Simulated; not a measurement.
## Sr$_{2}$TiFeO$_{6}$: an electron-density study

Space group Fm-3m; not relaxed (largest force 0.6 eV/Å); the calculation finds a residual pressure of about −10 GPa at this fixed cell; spin-polarised. It comes out metallic at this level (no Hubbard term), which in such compounds can be an artefact. Net moment 3.8 μB in the 10-atom cell of the calculation; other magnetic orders weren't tried. The cell comes from a database of computed structures, not from a measurement.

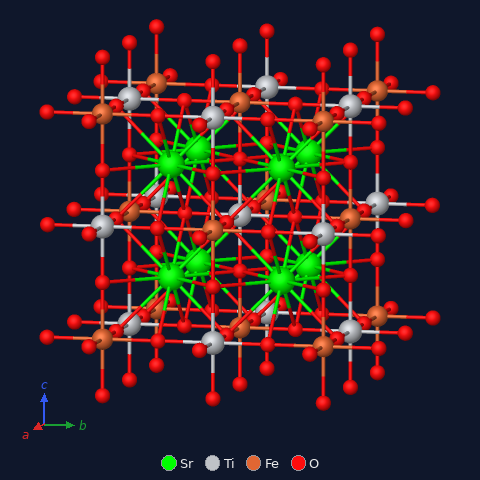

The conventional cell.

```yaml
crystal:
  lattice:
    - [7.88269, 0.00000, 0.00000]
    - [0.00000, 7.88269, 0.00000]
    - [0.00000, 0.00000, 7.88269]
  atoms:
    - { symbol: Sr, position: [0.75000, 0.25000, 0.25000] }
    - { symbol: Sr, position: [0.25000, 0.75000, 0.25000] }
    - { symbol: Sr, position: [0.25000, 0.25000, 0.75000] }
    - { symbol: Sr, position: [0.75000, 0.75000, 0.75000] }
    - { symbol: Sr, position: [0.25000, 0.25000, 0.25000] }
    - { symbol: Sr, position: [0.75000, 0.75000, 0.25000] }
    - { symbol: Sr, position: [0.75000, 0.25000, 0.75000] }
    - { symbol: Sr, position: [0.25000, 0.75000, 0.75000] }
    - { symbol: Ti, position: [0.50000, 0.00000, 0.00000] }
    - { symbol: Ti, position: [0.00000, 0.50000, 0.00000] }
    - { symbol: Ti, position: [0.00000, 0.00000, 0.50000] }
    - { symbol: Ti, position: [0.50000, 0.50000, 0.50000] }
    - { symbol: Fe, position: [0.00000, 0.00000, 0.00000] }
    - { symbol: Fe, position: [0.50000, 0.50000, 0.00000] }
    - { symbol: Fe, position: [0.50000, 0.00000, 0.50000] }
    - { symbol: Fe, position: [0.00000, 0.50000, 0.50000] }
    - { symbol: O, position: [0.50000, 0.00000, 0.24872] }
    - { symbol: O, position: [0.00000, 0.50000, 0.24872] }
    - { symbol: O, position: [0.00000, 0.00000, 0.74872] }
    - { symbol: O, position: [0.50000, 0.50000, 0.74872] }
    - { symbol: O, position: [0.00000, 0.25128, 0.00000] }
    - { symbol: O, position: [0.50000, 0.75129, 0.00000] }
    - { symbol: O, position: [0.50000, 0.25128, 0.50000] }
    - { symbol: O, position: [0.00000, 0.75129, 0.50000] }
    - { symbol: O, position: [0.25129, 0.00000, 0.00000] }
    - { symbol: O, position: [0.75129, 0.50000, 0.00000] }
    - { symbol: O, position: [0.75129, 0.00000, 0.50000] }
    - { symbol: O, position: [0.25129, 0.50000, 0.50000] }
    - { symbol: O, position: [0.00000, 0.00000, 0.25128] }
    - { symbol: O, position: [0.50000, 0.50000, 0.25128] }
    - { symbol: O, position: [0.50000, 0.00000, 0.75129] }
    - { symbol: O, position: [0.00000, 0.50000, 0.75129] }
    - { symbol: O, position: [0.50000, 0.24872, 0.00000] }
    - { symbol: O, position: [0.00000, 0.74872, 0.00000] }
    - { symbol: O, position: [0.00000, 0.24872, 0.50000] }
    - { symbol: O, position: [0.50000, 0.74872, 0.50000] }
    - { symbol: O, position: [0.74872, 0.00000, 0.00000] }
    - { symbol: O, position: [0.24872, 0.50000, 0.00000] }
    - { symbol: O, position: [0.24872, 0.00000, 0.50000] }
    - { symbol: O, position: [0.74872, 0.50000, 0.50000] }
```

Theory: DFT PBEsol, scalar-relativistic, plane waves, PAW.

Core electrons are frozen (PAW), so the maps are meaningful between the atoms, not at the nuclei.

Part 1: Bonding charge

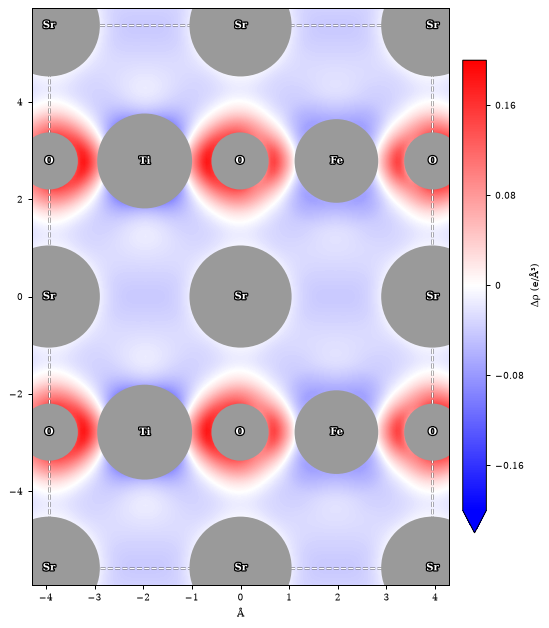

Bonding charge density, ρ(crystal) − Σ ρ(neutral atoms): a map on the (101) plane of the conventional cell, with grey discs over the atomic cores. Cores are masked to 1.0 Å (Sr), 1.0 Å (Ti), 0.9 Å (Fe) and 0.6 Å (O).

> Describe the bonding charge.

O–Ti (1.96 Å): Δρ is +0.09 e/Å³ at the midpoint (inside or at the edge of a masked core, so read it with care).
Fe–O (1.98 Å): Δρ is +0.06 e/Å³ at the midpoint (close to a masked core, so read it with care).
O–Sr (2.79 Å): Δρ is −0.011 e/Å³ at the midpoint, so little or no bond charge builds up halfway.
Sr–Ti (3.41 Å): Δρ is −0.03 e/Å³ at the midpoint.
Over the whole cell, outside the masked cores, the largest gain lies at the edge of the masked core of O, and the largest loss lies at the edge of the masked cores of Ti and Fe.
The rearranged charge, half the integral of |Δρ|, is about 0.23 e an atom.
Bader charges: Sr +1.60, Ti +2.17, Fe +1.73 and O −1.18 e.

Part 2: States by energy

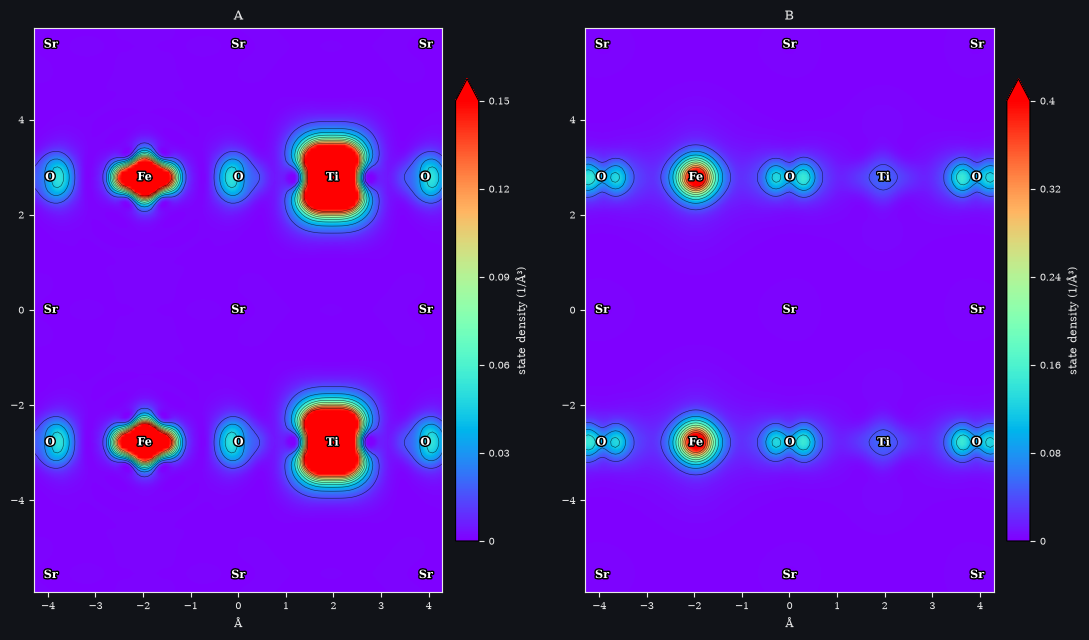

Sr$_{2}$TiFeO$_{6}$: densities of the states in two energy windows, on the (101) plane of the conventional cell.

> The windows, about the Fermi level, are −6.1 to −4.1 eV and +1.3 to +3.2 eV. Which panel shows which?

Panel A: +1.3 to +3.2 eV, a separate group of bands, mainly Ti 3d (60 %), O 2p (20 %) and Fe 3d (15 %).
Panel B: −6.1 to −4.1 eV, the lower third of the occupied valence band, mainly O 2p (60 %) and Fe 3d (25 %).
The characters are Löwdin shares on a minimal set of atomic orbitals.

Part 3: Change of volume

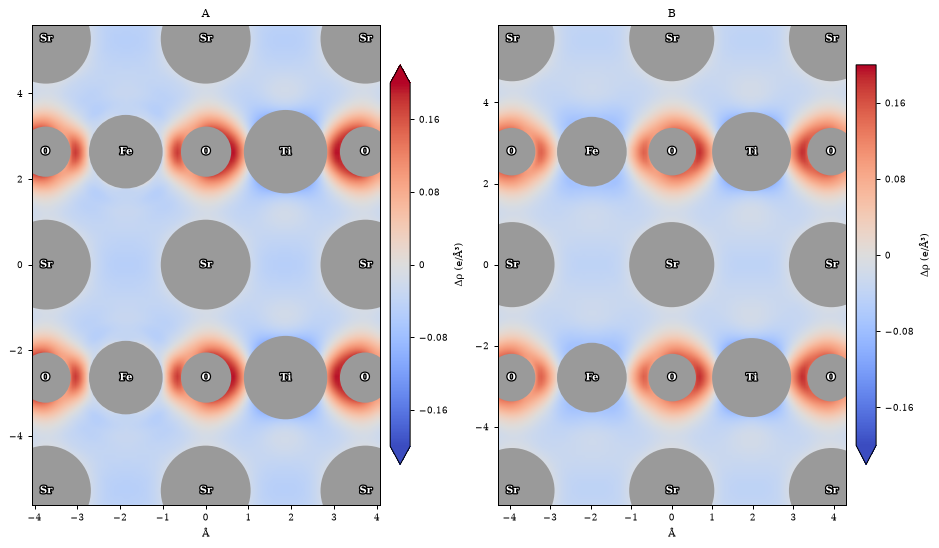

Sr$_{2}$TiFeO$_{6}$: deformation density on the (101) plane of the conventional cell at two volumes, with the same fractional coordinates and one colour scale. Grey discs cover the cores.

> How do the two volumes compare, and how does the bonding charge respond?

B is the larger cell: A has 85 % of the volume of B. From B to A, O–Sr goes from 2.79 to 2.64 Å, and Δρ at its midpoint from −0.011 to −0.010 e/Å³. The pressure is −10 GPa in B and 14 GPa in A. Bader charges in B: Sr +1.60, Ti +2.17, Fe +1.73 and O −1.18 e; in A: Sr +1.56, Ti +2.17, Fe +1.66 and O −1.16 e. The rearranged charge is 0.23 e an atom in B and 0.22 e in A. The net moment is 3.83 μB a cell in B and 2.00 μB in A. The scaled cell isn't relaxed: forces reach 2.2 eV/Å.

Part 4: Putting it together

The two pressures give a mean stiffness −ΔP/Δln V of about 153 GPa over this range, with the atoms held at their fractional positions.

Cost: 3 timed runs behind this (inputs of 10 atoms) took 79 s to 2.5 min of wall time each, on 2 threads of AMD EPYC (Zen 3). Launch command: `dft run input.yaml --threads 2 --pin off --max-ram 4096MiB --backend cpu --events-out ev --progress --plain --runs-dir out`. The hosts were shared, and the program was a development build.
